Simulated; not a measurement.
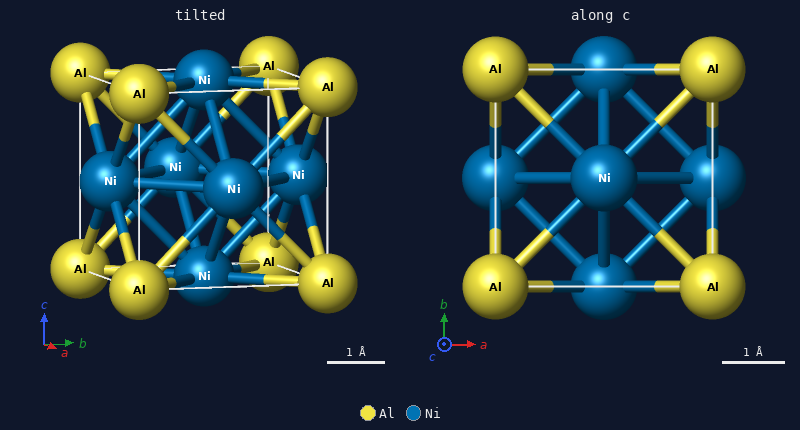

We look at a ball-and-stick model of the crystal slightly off an axis and along the c axis. The frame is the conventional unit cell; atoms at its boundary are shown with their periodic copies. Cell: a = 3.52 Å, b = 3.52 Å, c = 3.52 Å, α = 90.00°, β = 90.00°, γ = 90.00°.

Its origin is a structure listed in the Materials Project. Earlier steps of the study, as a rule a relaxation of our own, may have changed the cell and positions, so they can lie some per cent off the listed ones. A calculation with the program used it as input.

**What can be read from this drawing?**

The stoichiometry is AlNi$_{3}$. The atoms follow space group Pm-3m (No. 221); the Bravais lattice is primitive cubic. It adopts the structure known as Cu₃Au (L1₂) type. Counting shared atoms by their share gives 1 Al, 3 Ni, or 4 atoms. About every Al there are twelve Ni in a cuboctahedral arrangement at about 2.5 Å. Each Ni has eight Ni and four Al in a cuboctahedral arrangement (about 2.5 Å to Ni, 2.5 Å to Al). The bonds build a three-dimensional framework.

Level of theory and settings: DFT PBEsol, scalar-relativistic, plane waves, PAW, plane waves up to 420 eV, k-points on a 12×12×12 grid, Gaussian smearing of 0.1 eV, collinear spins.

**Which atoms carry magnetic moments in this run, and how do they order?**

The state reached is ferromagnetic. Sizes: Ni 0.3 μB; net moment 0.7 μB in the run's cell of 4 atoms.

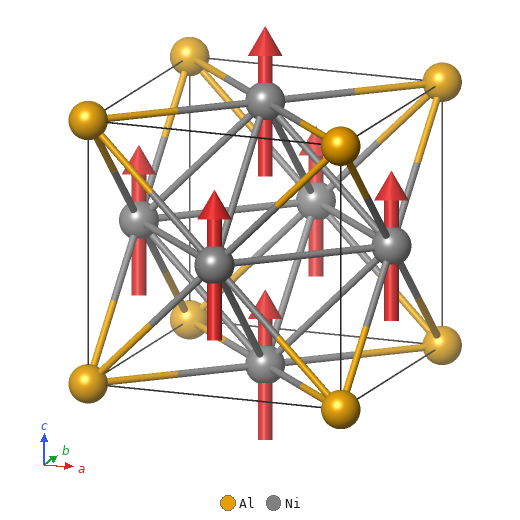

Site moments above 0.25 μB as arrows, small induced ones on non-metal atoms left out (red along the largest or up, blue against, purple across). The run's cell of 4 atoms is drawn.

**Is the electronic structure metallic or gapped?**

No gap: in this calculation bands cross the Fermi level.

**List the Bader charges.**

Al +1.94 e; Ni -0.65 e.

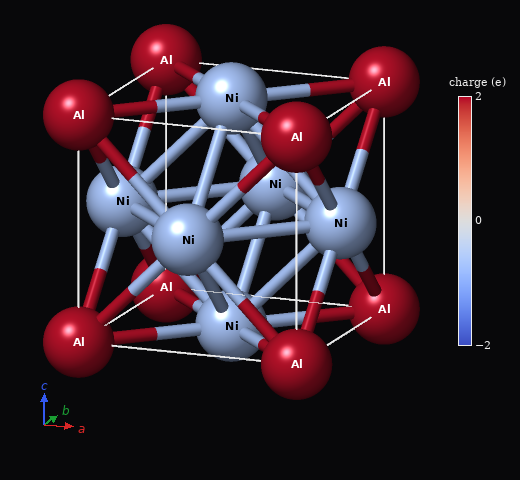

The atoms coloured by those charges. The run's cell of 4 atoms is drawn.

**Does the calculation find this structure at rest?**

Yes. All forces vanish to within 0.01 eV/Å. The pressure is 0.0 GPa, close to zero.

A run of the calculation behind this (4 atoms in its input, 2 SCF iterations) took 49 s on one thread of AMD EPYC 7R43 (Zen 3), with a peak memory of 0.6 GiB. Command: `dft run input.yaml --threads 1 --pin off --max-ram 2560MiB --backend cpu --events-out ev --progress --plain --runs-dir out`. The host was shared, and the program was a development build.
